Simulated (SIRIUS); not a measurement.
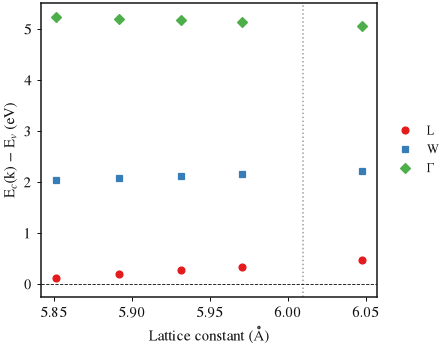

Lowest conduction level at each named k point, counted from the valence-band top at L. One run is left out (dotted line).

System: rocksalt PbS, space group Fm-3m (No. 225), 2 atoms in the primitive cell. The cell is scaled uniformly. Computed with SIRIUS: PBEsol, PseudoDojo 0.4.1 PBEsol standard (scalar relativistic), no spin polarisation, no spin-orbit coupling, 8×8×8 k mesh, 765 eV cutoff, Fermi-Dirac smearing of 0.05 eV.

```csv
cell,L (eV),W (eV),Γ (eV),pressure (GPa)
a = 5.851 Å,0.10,2.04,5.23,1.7
a = 5.892 Å,0.18,2.08,5.20,0.4
a = 5.931 Å,0.26,2.11,5.16,−0.8
a = 5.971 Å,0.33,2.15,5.12,−1.9
a = 6.048 Å,0.46,2.20,5.05,−3.7
```

**What does the missing run, at a = 6.010 Å, give?**

Fits through the other points against the logarithm of the volume give 0.40 eV at L, 2.18 eV at W and 5.09 eV at Γ (straight lines). The run itself gives 0.40, 2.18 and 5.09 eV, within 0.01 eV of the estimates.

Spin-orbit coupling is left out, which matters for Pb and can close so small a gap.

Cost: 6 timed runs behind this (PBEsol single point; inputs of 2 atoms) took 51 to 72 s of wall time each (median 61 s), on one thread of Arm Neoverse N1. The hosts were shared, so the times are rough.
